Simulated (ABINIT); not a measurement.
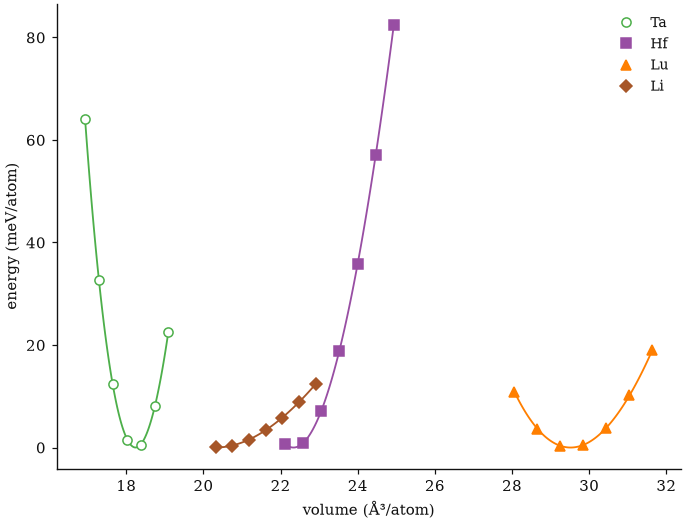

The figure shows the energy against volume, with one curve for each element, for Hf, Li, Lu and Ta (all in space group Im-3m (No. 229)).

Method: plane-wave DFT, no spin polarisation; energies at scaled volumes of the given cell, shape and fractions fixed, counted from the fit's minimum, third-order Birch-Murnaghan fit (ABINIT 10.8.3). Level: PBE.

- occupations: Fermi–Dirac
- smearing width: 0.05 eV
- potentials: JTH PAW PBE v2.0

Settings that differ: Ta: wave cutoff 272 eV, k mesh 11×11×11; Hf: wave cutoff 517 eV, k mesh 10×10×10; Lu: wave cutoff 626 eV, k mesh 10×10×10; Li: wave cutoff 354 eV, k mesh 11×11×11.

Question: Order the curves by fitted equilibrium volume, smallest first.

Answer: Ta 18.239, Li 20.321, Hf 22.333, Lu 29.517 Å³/atom.

Question: Order the curves by fitted bulk modulus, smallest first.

Answer: Li 14.6, Lu 44.7, Hf 103.7, Ta 195.4 GPa.

Caveats: the fit and the printed pressures may not fully agree, or the minimum may lie near the end of the range (Li); pressures at fixed basis lie under the slope of the energies; the cutoff is too low for a sound stress, which is left out (Ta).

Run times: 4 timed runs behind this (PBE equation of state) took 17 s to 5.8 min of wall time each, on one thread of Arm Neoverse V1 or Arm Neoverse V2. Launch command: `abinit run.abi > log 2>&1`. The hosts were shared, so the times are rough.
